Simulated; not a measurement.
System: ScAl3.

Input

```
crystal:
  lattice:
    - [-4.1053305959, 0.0, -4.1053305959]
    - [0.0, -4.1053305959, -4.1053305959]
    - [-4.1053305959, -4.1053305959, 0.0]
  atoms:
    - { symbol: Sc, position: [0.5026902402, 0.4973097598, 0.5026902402] }
    - { symbol: Sc, position: [1.0026902402, -0.0026902402, 1.0026902402] }
    - { symbol: Al, position: [0.5008036192, -0.0008036192, 0.0008036192] }
    - { symbol: Al, position: [0.0008036192, 0.4991963808, 0.5008036192] }
    - { symbol: Al, position: [0.4939103564, 0.0060896436, 0.4939103564] }
    - { symbol: Al, position: [-0.0060896436, 0.5060896436, -0.0060896436] }
    - { symbol: Al, position: [0.0008036192, -0.0008036192, 0.5008036192] }
    - { symbol: Al, position: [0.5008036192, 0.4991963808, 0.0008036192] }
basis:
  ecutwfc: 420
kpoints:
  mp_grid: { grid: [10, 10, 10] }
hamiltonian:
  xc: pbe
scf:
  occupations: { method: gaussian, width: 0.15 }
output:
  forces: true
  stress: true
  eigenvalues: true
  write_density: true
  write_potential: true
  elf: true
  volumetric_format: npy
```

Launched as:

```sh
dft run input.yaml --threads 2 --pin off --max-ram 5120MiB --backend cpu --events-out ev --progress --plain --runs-dir out
```

Space group P4mm; a cell that goes back to a database of computed crystals (as listed there, or changed since), not necessarily the ambient phase.

Computed with DFT PBE, scalar-relativistic, plane waves, PAW.

Question: Predict the valence pseudo-density and electron localisation function between the atoms.

Answer: Al–Al (2.86 Å): ρ is about 0.21 e/Å³ halfway; the ELF peaks at about 0.70 between the atoms.
Sc–Al (2.89 Å): ρ at the midpoint is about 0.17 e/Å³; the ELF peaks at about 0.60 in the valence shell of Al, 1.0 Å from its nucleus, and is about 0.30 at the midpoint.
Al–Al (2.94 Å): ρ at the midpoint is about 0.2 e/Å³; the ELF peaks at about 0.70 between the atoms.

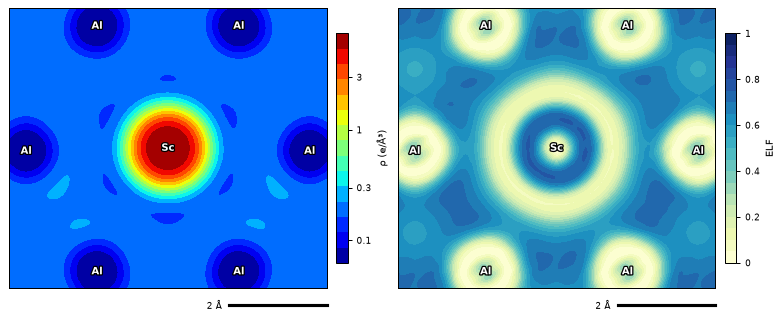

Computed valence pseudo-density and electron localisation function on the (100) plane of the calculation cell, in this order. 

In a PAW calculation such maps are meaningful between the atoms, not at the nuclei.

The PBE single point behind this (8 atoms in its input) took 6.6 s of wall time on 2 threads of AMD EPYC 9R45 (Zen 5), with a peak memory of 0.65 GiB. The host was shared, and the program was a development build.
